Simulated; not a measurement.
Take the following structure.

```yaml
crystal:
  lattice:
    - [4.20342, 0.00000, 0.00000]
    - [-2.10171, 3.64027, 0.00000]
    - [0.00000, 0.00000, 5.15356]
  atoms:
    - { symbol: Al, position: [0.00000, 0.00000, 0.00000] }
    - { symbol: Al, position: [0.33333, 0.66667, 0.64486] }
    - { symbol: Al, position: [0.66667, 0.33333, 0.35514] }
    - { symbol: Pd, position: [0.33333, 0.66667, 0.15762] }
    - { symbol: Pd, position: [0.66667, 0.33333, 0.84238] }
```

What does this file describe?

Answer. It has the composition Al3Pd2. Its lattice is primitive hexagonal, its space group P-3m1 (No. 164). Atoms per cell: 5 (3 Al, 2 Pd).

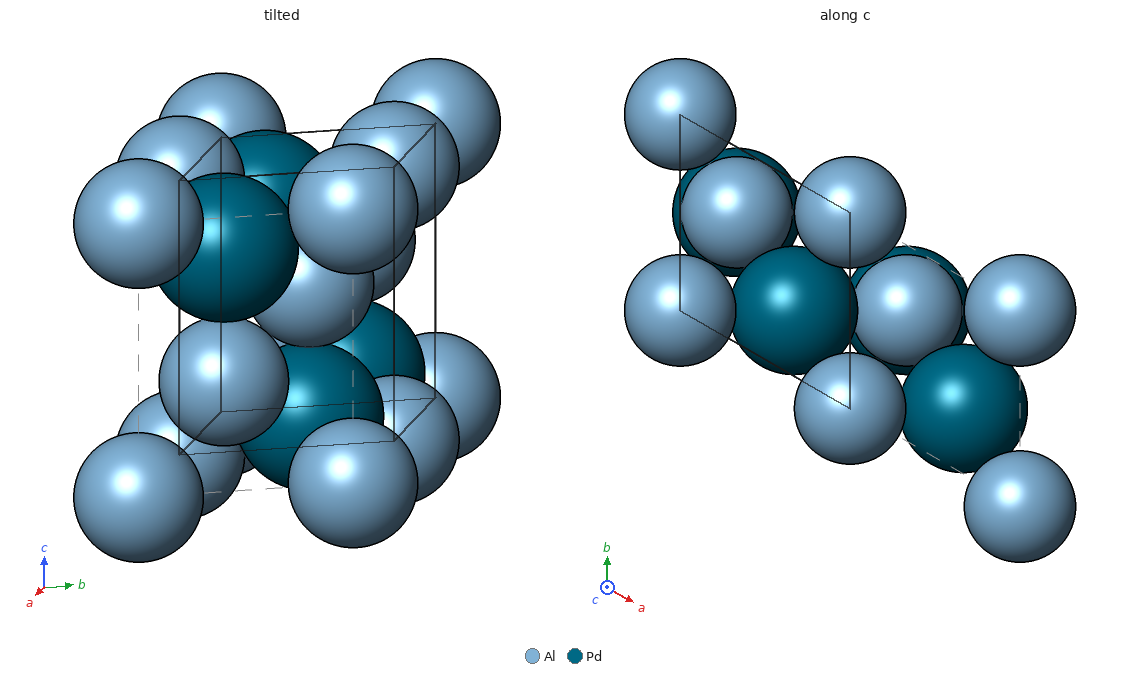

The figure gives a space-filling picture of the atoms, viewed slightly off an axis and along the c axis. The solid frame is a single conventional unit cell within a 2×1×1 block.

Source of the structure: a structure listed in the Materials Project. It was relaxed at fixed volume with the program, DFT PBE, scalar-relativistic, plane waves, PAW.

At this level of theory the cell isn't at rest (compressed, at 4 GPa), so its distances can differ from those at equilibrium, the more so the softer the solid.

Run time: the PBE fixed-volume relaxation behind this (5 atoms in its input) took 49 s of wall time on one thread of Arm Neoverse V1, with a peak memory of 0.49 GiB. The command was `dft run input.yaml --threads 1 --pin off --max-ram 2560MiB --backend cpu --events-out ev --progress --plain --runs-dir out`. The host was shared, so the time is rough. The program was a development build.
